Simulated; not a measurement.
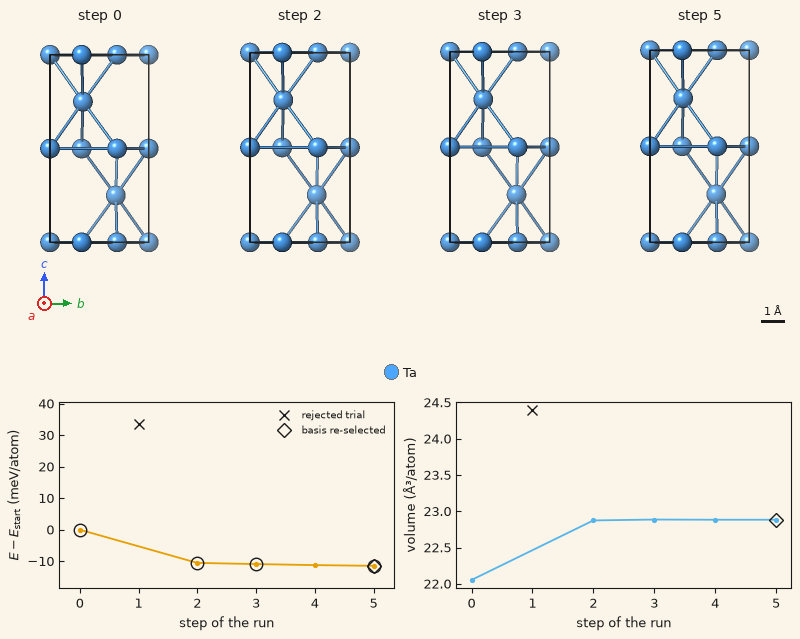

Frames of a relaxation of a crystal of Ta (set up in P6_322), marked on the history of the run. A ball-and-stick model of the cell of the calculation, seen along the a axis.

These are results of DFT r2SCAN, scalar-relativistic, plane waves, PAW, not measurements. Set-up: plane-wave cutoff 500 eV; k-point mesh 12 × 12 × 6; occupations gaussian; smearing width 0.1 eV; no spin polarisation; cell and atoms relaxed; force threshold 0.005 eV/Å; at most 80 steps.

Describe the path.

Over 3 accepted moves (5 points after the start) the energy falls by 11.5 meV per atom. Largest force component: 0.048 eV/Å at the start, 0.0031 eV/Å at the end. Pressure: 4.61 GPa at the start and 0.01 GPa at the end. The line search rejected the trial step at point 1 of the run, counted from 0. The SCF was repeated once at an unchanged geometry on a basis and grid sized afresh for the cell, which shifted the energy by 0.2 meV per atom at most. The largest moves relative to the cell, 0.014 Å, are those of Ta atoms. The volume changes by +3.8 %, with a = b 4.983 → 5.016 Å (+0.7 %), c 8.203 → 8.401 Å (+2.4 %). Near-neighbour distances that change, for instance: Ta–Ta 2.769 → 2.811 Å, Ta–Ta 2.659 → 2.700 Å, Ta–Ta 2.933 → 2.940 Å. The space group stays P6_322 (No. 182). The run took 12 min on 2 threads of Intel(R) Xeon(R) Processor @ 2.50GHz (Skylake/Cascade Lake), on a shared host, peak memory 1.3 GiB. Energy changes below include the shifts from bases selected anew. From step 0 to 2: volume +3.7 %, energy −10.5 meV per atom. From step 2 to 3: energy −0.4 meV per atom. From step 3 to 5: energy −0.6 meV per atom.
